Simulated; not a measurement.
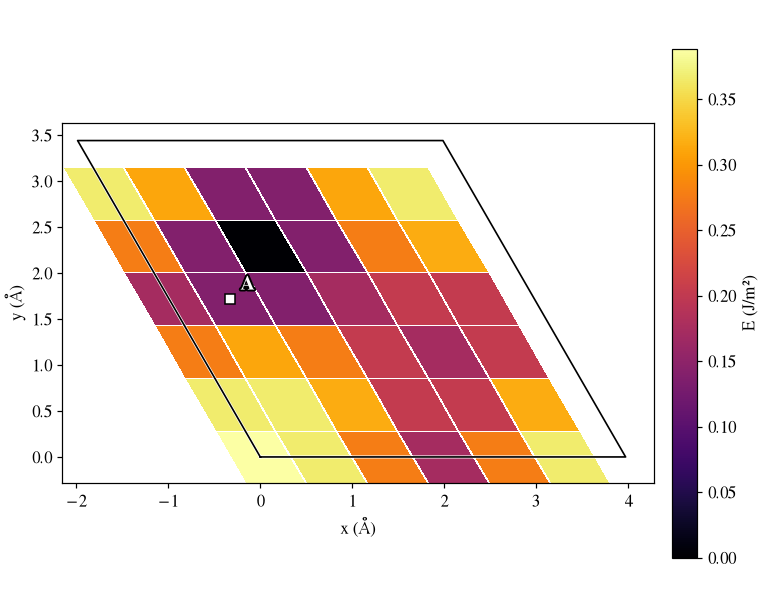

A bilayer of two Te₂Pt sheets (1T type) (6 atoms in the cell). 
- The upper layer of a bilayer is slid over the lower one; relaxed at each slide: the heights of all atoms; the origin of the map has Te4 above Te3.
- Places are given modulo a cell vector. The map is drawn in real space over the plane of the slide.
- The scan uses a 6 × 6 grid; 10 points were computed and 26 follow by symmetry.
- All energies are given in J/m² relative to the lowest grid point.
- The relaxed layer distance jumps between some neighbouring points.
- The calculation used DFT PBE+D3(BJ), scalar-relativistic, plane waves, PAW. Settings: cutoff 420 eV, k-mesh 9×9×1, gaussian smearing 0.05 eV, no spin polarisation.

Drawn: one coloured cell a grid point, the outline of one cell of the plane, the point A.

Is A at rest? If not, where is it pushed?

Answer. A, at (1/6, 3/6) of the cell vectors, is not a stationary point. The computed force is 0.27 eV/Å in the plane, pointing up in the picture (components 0.02 and 0.27 eV/Å, for the cell of 13.67 Å², or 0.32 J/m² for each Å).

PAW datasets: the set soft_1.

Run time: a run of the calculation behind this (6 atoms in its input) needed 16 min of wall time on one thread of AMD EPYC 9R45 (Zen 5). Launch command: `dft run input.yaml --threads 1 --pin off --max-ram 3072MiB --backend cpu --events-out ev --progress --plain --runs-dir out`. The host was shared with other jobs. The program was a development build.
